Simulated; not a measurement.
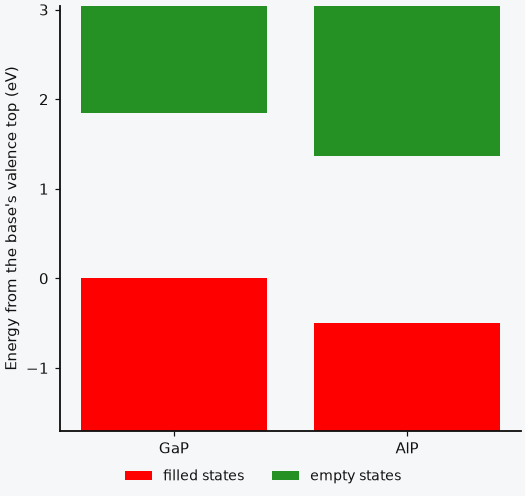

Band line-up at the interface of GaP(110) with a film of AlP(110) strained to its plane (in-plane strains −0.5 and −0.5 %); bulk band edges are aligned through the mean electrostatic potential of the relaxed stack. Computed with an electronic-structure code: DFT r2SCAN, scalar-relativistic, plane waves, PAW.

What are the offsets and the type of line-up?

Going from GaP to AlP, the valence top moves by −0.50 eV and the conduction bottom by −0.48 eV. The line-up is type II (staggered): electrons collect in AlP and holes in GaP.

What are the two gaps?

The gap of GaP is 1.84 eV and that of the strained AlP 1.87 eV.

Semilocal gaps are too small, which bears most on the conduction side.
